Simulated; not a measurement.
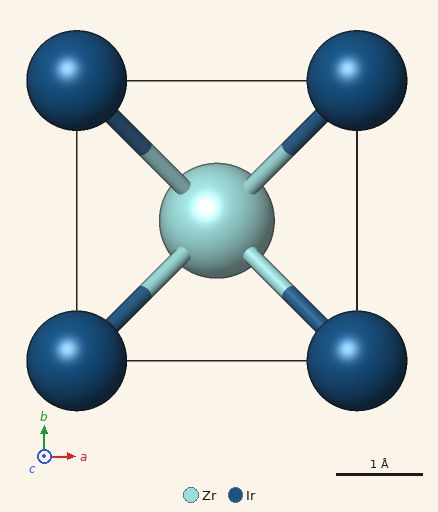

Starting structure of solid ZrIr (a generated structure, set up in Pm-3m) (coarse preliminary run). A ball-and-stick model of the cell of the calculation, seen along the c axis.

Case: Os → Ir on all its sites, cell and atoms relaxed.

Method: DFT PBE, scalar-relativistic, plane waves, PAW.

Input file:
```yaml
crystal:
  lattice:
    - [3.260865081, 0.0, 0.0]
    - [0.0, 3.260865081, 0.0]
    - [0.0, 0.0, 3.260865081]
  atoms:
    - { symbol: Zr, position: [0.5, 0.5, 0.5] }
    - { symbol: Ir, position: [0.0, 0.0, 0.0] }
basis:
  ecutwfc: 420
kpoints:
  mp_grid: { grid: [6, 6, 6] }
hamiltonian:
  xc: pbe
scf:
  occupations: { method: gaussian, width: 0.1 }
output:
  forces: true
  stress: true
  eigenvalues: true
relax:
  adjacent_minimum: "off"
  f_tol: 0.05
  max_steps: 60
  cell: { stress_tol: 0.5 }
```

### What does the optimiser find from here?

Over 2 accepted moves (4 points after the start) the energy falls by 22.7 meV per atom. All forces vanish by symmetry, so only the cell relaxes. The pressure goes from 9.55 to −0.13 GPa. The line search rejected the trial step at point 1 of the run. The SCF was repeated once at an unchanged geometry on a basis and grid sized afresh for the cell, which shifted the energy by 0.2 meV per atom at most. No atom moves by more than 0.005 Å relative to the cell. The volume changes by +4.7 %, with a = b = c 3.261 → 3.311 Å (+1.5 %). Near-neighbour distances that change, for instance: Zr1–Zr1 3.261 → 3.311 Å, Zr1–Ir2 2.824 → 2.867 Å. The space group stays Pm-3m (No. 221).

Step by step:

```csv
step,"E − E(0), meV/atom","pressure, GPa","volume, Å³/atom",note
0,0.00,9.55,17.337,
1,68.68,-14.80,19.939,rejected
2,-21.79,-1.43,18.272,
3,-22.45,-0.12,18.144,
4,-22.70,-0.13,18.144,"same geometry, new basis"
```

The end point in the same view:

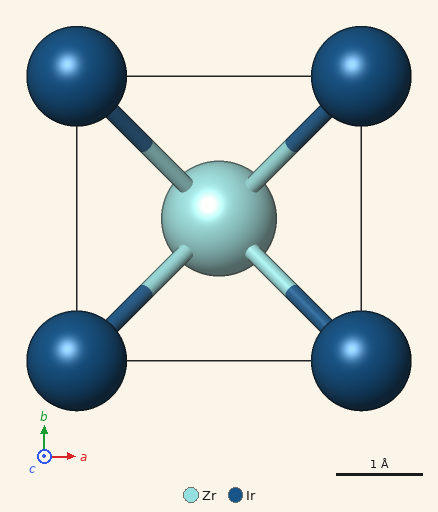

The PBE cell relaxation behind this (2 atoms in its input) took 3.1 s of wall time on one thread (processor not recorded). The program was a development build.
